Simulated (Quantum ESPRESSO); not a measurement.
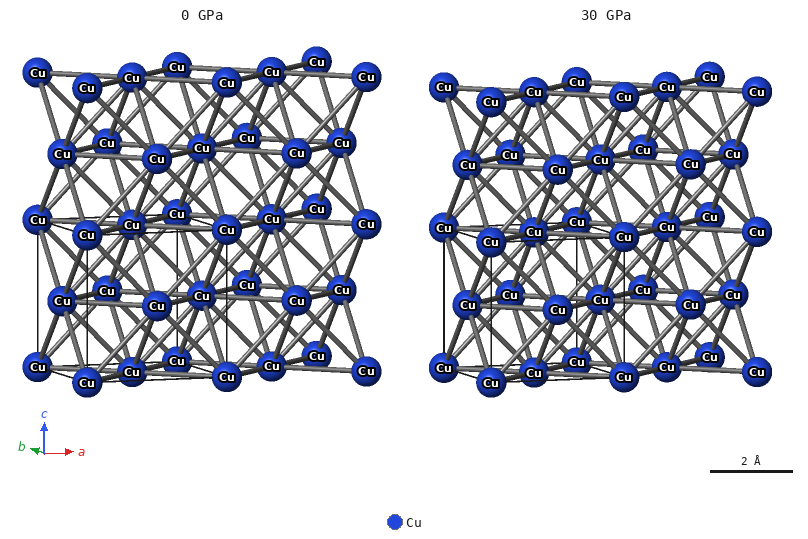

Solid Cu (set up in Fm-3m), relaxed (cell and atoms) at several target pressures. The picture shows the first and the last member. The picture is a ball-and-stick view of the conventional cell (4 times the calculation's cell), repeated 2 × 1 × 2 with one cell outlined, seen slightly off an axis. Lengths and directions refer to the drawn axes.

Computed with Quantum ESPRESSO 7.5: PBE, SSSP 1.3 efficiency PBE. Set-up: plane-wave cutoff 857.2 eV; k-point mesh 13 × 13 × 13; occupations fermi-dirac; smearing width 0.05 eV; no spin polarisation.

| pressure (GPa) | volume (Å³/atom) | a (Å) |
| --- | --- | --- |
| 0 | 11.952 | 3.629 |
| 2 | ? | ? |
| 5 | 11.569 | 3.590 |
| 10 | 11.249 | 3.557 |
| 20 | 10.729 | 3.501 |
| 30 | 10.320 | 3.456 |

> One row is withheld. What does the calculation give there?

Murnaghan's form V = V₀(1 + B′P/B₀)^(−1/B′), with V₀ = 11.952 Å³ from the row at zero pressure, fits the other rows with B₀ = 143 GPa and B′ = 4.63 (largest miss 0.002 Å³). At 2 GPa it gives 11.952 × (1 + 4.63 × 2/143)^(−1/4.63) = 11.791 Å³ per atom. The calculation gives 11.791 Å³/atom (a = 3.613 Å). The estimate is right to the digits shown. From the first member to the last: Cu–Cu 2.566 → 2.444 Å.

The whole series:

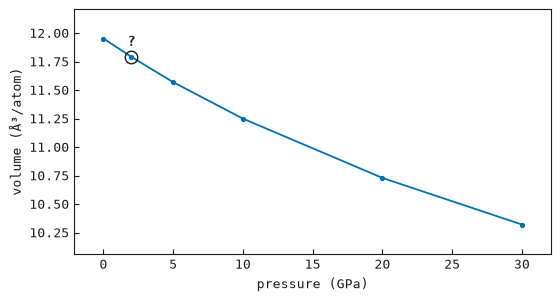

Whether another phase lies lower wasn't checked.

Timing: 6 timed runs behind this (PBE cell relaxation) took 41 to 55 s of wall time each (median 49 s), on one thread of Arm Neoverse V1. Launch command: `OMP_NUM_THREADS=1 pw.x -in pw.in > pw.out`. The hosts were shared with other jobs.
